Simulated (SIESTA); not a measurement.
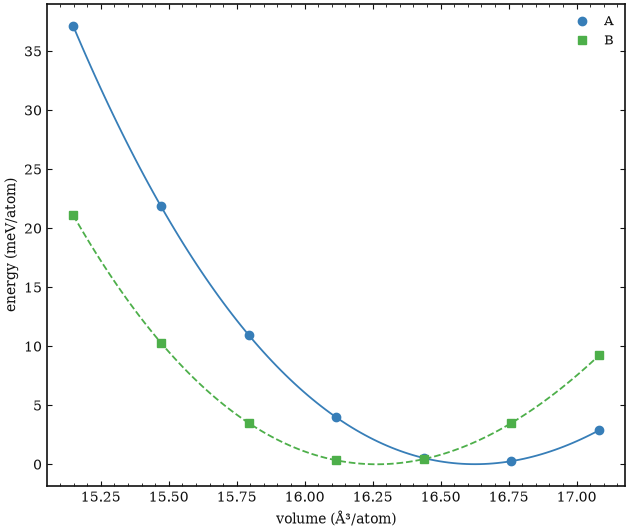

The figure compares two calculations of the energy against volume, each curve from its own zero. The first is for Al, space group Im-3m (No. 229).

The cell holds 1 atom.

Calculation (SIESTA 5.4.2): DFT in numerical atomic orbitals with pseudopotentials, no spin polarisation; energies at scaled volumes of the given cell, shape and fractions fixed, counted from the fit's minimum, third-order Birch-Murnaghan fit. Level: PBEsol.

```json
{"setting": "k mesh", "value": "12×12×12"}
{"setting": "occupations", "value": "Fermi–Dirac"}
{"setting": "smearing width", "value": "0.05 eV"}
{"setting": "potentials", "value": "PseudoDojo 0.4 standard, converted to PSML, two zetas on semicore shells"}
{"setting": "program settings", "value": "basis DZP, mesh cutoff 500 Ry"}
```

In the second, the level changes from PBEsol to LDA.

Question: Which of A and B is the second calculation, and what did the change do?

Answer: B. The equilibrium volume falls from 16.63 to 16.27 Å³/atom (−2.2 %) and the bulk modulus hardly changes (77.0 and 78.2 GPa).

For both, limits of the calculation: mulliken charges of long orbitals.

V0 and the bulk modulus come from third-order Birch–Murnaghan fits.

Wall times: PBEsol single point (7 runs), 25 to 28 s each; LDA single point (7 runs), 32 to 38 s each; PBEsol equation of state, 3.1 min; LDA equation of state, 4.1 min. They ran on one thread of AMD EPYC 9R45 (Zen 5) or Arm Neoverse V1. The times give a sense of scale, and aren't a controlled comparison. The hosts were shared with other jobs.
